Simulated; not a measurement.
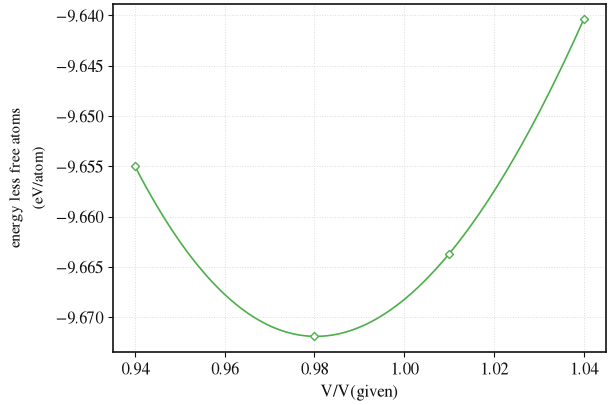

Plotted: energy less free atoms against V/V(given).

Computed with an electronic-structure code: periodic Kohn-Sham DFT of a crystal at fixed atoms, scaled to the stated factor times the given cell; pressure positive in compression, energy less spherical unpolarised free atoms. Level: PBEsol.

Q: For which of these solids was it computed?
A. CdTe, P3_121 (No. 152), 32.4 Å³/atom
B. ZrC, Fm-3m (No. 225), 13.0 Å³/atom
C. Ti, Im-3m (No. 229), 17.7 Å³/atom

A: B, ZrC: energy less free atoms from −9.6719 eV/atom to −9.6404 eV/atom. The others give: CdTe, energy less free atoms from −2.6547 eV/atom to −2.5957 eV/atom; Ti, energy less free atoms from −7.1213 eV/atom to −7.0363 eV/atom.

For CdTe, limits of the calculation: no spin-orbit coupling on heavy atoms; the volumes run don't bracket the minimum of the energy, so any equilibrium value is extrapolated; the atomic fractions, and in a volume scan the shape, are frozen while scaling, which makes layered, chain and framework solids too stiff.

For Ti, limits of the calculation: the volumes run don't bracket the minimum of the energy, so any equilibrium value is extrapolated.

Run times: 21 timed runs behind this took 6.5 s to 2.1 min of wall time each (median 8 s), on 1 to 2 threads of Arm Neoverse V1 or Intel Xeon Platinum 8488C (Sapphire Rapids). The hosts were shared with other jobs. The program was a development build.
